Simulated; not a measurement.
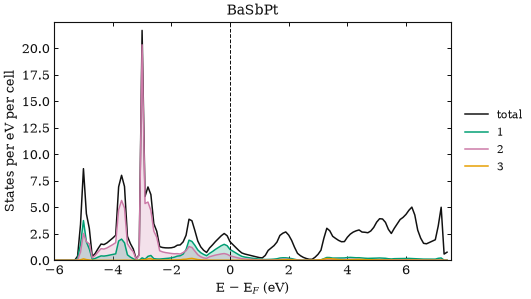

Density of states. Energies are counted from the Fermi level. The partial curves are projected on Löwdin-orthogonalised atomic shells; they sum to less than the total at higher energies, where shells without a projector contribute.

Structure: BaSbPt, space group P-6m2, 3 atoms in the cell, BaSbPt type.

DFT HSE06 form with exact-exchange fraction 0.2, scalar-relativistic, plane waves, PAW, no spin polarisation, 4×4×4 k mesh, 420 eV cutoff.

Q: The numbered curves are projections. Which is which? The candidates: Pt 5d, Sb 5p, Sb 5s.

A: 1 is Sb 5p; 2 is Pt 5d; 3 is Sb 5s.

Q: Metal or insulator, and how many states lie at the Fermi level?

A: It is a metal. The density of states at the Fermi level isn't well fixed here: it changes fast, and within 0.3 eV it runs from 0.93 to 2.5 per eV and cell.

Spin-orbit coupling is left out, which matters for Pt.

Time and hardware: the run behind this (3 atoms in its input) took 26 s on 4 threads of Arm Neoverse V1, with a peak memory of 1.7 GiB. The host was shared with other jobs. The program was a development build.
